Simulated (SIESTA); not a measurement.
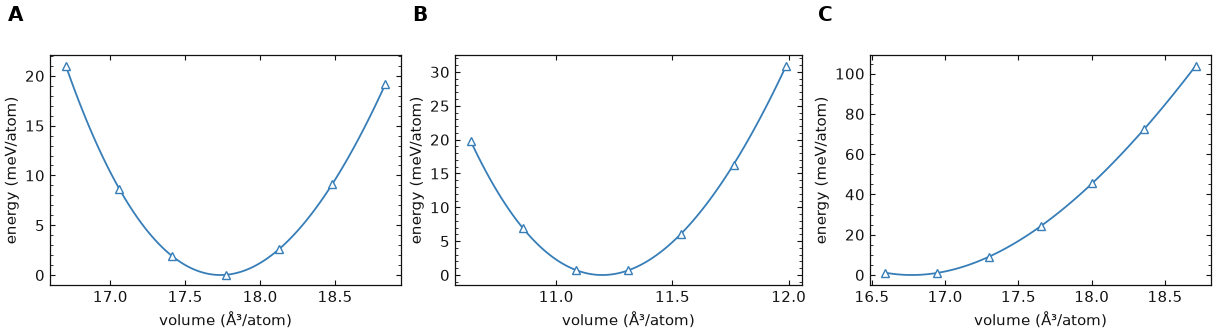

Each panel shows the energy against volume for one of these solids: Au, Cmcm (No. 63); GaN, P6_3mc (No. 186); SnO, P4/nmm (No. 129).

Computed with SIESTA 5.4.2: DFT in numerical atomic orbitals with pseudopotentials, no spin polarisation; energies at scaled volumes of the given cell, shape and fractions fixed, counted from the fit's minimum, third-order Birch-Murnaghan fit. Level: LDA.

Question: Which panel belongs to which solid?

Answer: A is SnO (energy from 0.02 meV/atom to 21.01 meV/atom, V0 17.73 Å³/atom, B0 100 GPa); B is GaN (energy from 0.70 meV/atom to 30.90 meV/atom, V0 11.2 Å³/atom, B0 201 GPa); C is Au (energy from 1 meV/atom to 104 meV/atom, V0 16.77 Å³/atom, B0 187 GPa).

For Au, limits of the calculation: mulliken charges of long orbitals; short basis over semicore shells; spin-orbit coupling left out, heavy elements; the atomic fractions, and in a volume scan the shape, are frozen while scaling, which makes layered, chain and framework solids too stiff.

For GaN, limits of the calculation: mulliken charges of long orbitals; the atomic fractions, and in a volume scan the shape, are frozen while scaling, which makes layered, chain and framework solids too stiff.

For SnO, limits of the calculation: mulliken charges of long orbitals; the atomic fractions, and in a volume scan the shape, are frozen while scaling, which makes layered, chain and framework solids too stiff.

Wall times, where recorded: LDA single point (6 runs, 4 atoms), 3.6 to 5.6 min each; LDA equation of state (3 runs, 2 to 4 atoms), 3.7 to 32 min each. They ran on one thread of various AMD EPYC, Arm Neoverse and Intel Xeon processors. Each time covers all that its run computed. The hosts were shared with other jobs, which can slow a run.
